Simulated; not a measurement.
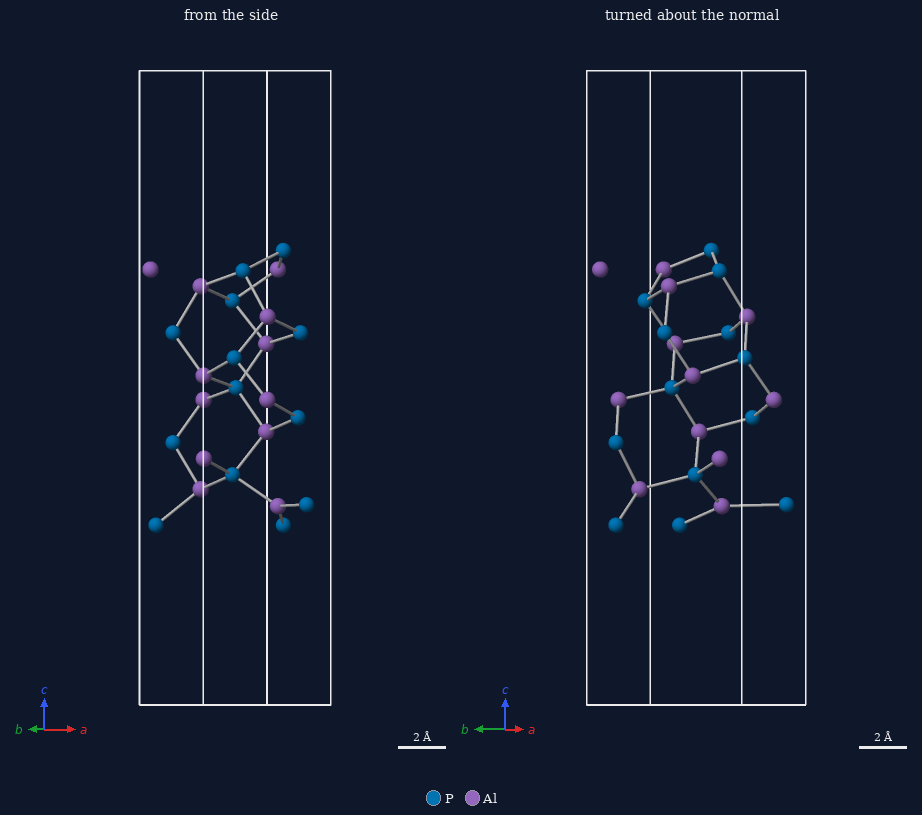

A ball-and-stick picture of a periodic slab, seen from the side and turned about the normal. The surface normal points up in side views; the box is the simulation cell.

The cell holds 10 Al, 11 P. The slab was cut from bulk AlP (F-43m).

**What do the upper and lower surfaces expose?**

The top face ends in P, the bottom face in P. The two faces are alike.

**What is the distance from the lowest to the highest atom?**

About 12 Å from the lowest to the highest atom, with about 15 Å of vacuum to the next image.

**On which plane does the slab lie?**

(2 1 0).

The structure was taken from a structure based on an entry of the Crystallography Open Database, from which, or from its relaxed cell, a slab was cut. The atoms were relaxed in a fixed cell with DFT PBEsol, scalar-relativistic, plane waves, PAW.

The PBEsol relaxation behind this (21 atoms in its input) needed 6.7 min on 2 threads of Intel Xeon 6975P-C (Granite Rapids), with a peak memory of 1.6 GiB. The host was shared, so the time is rough. The program was a development build.
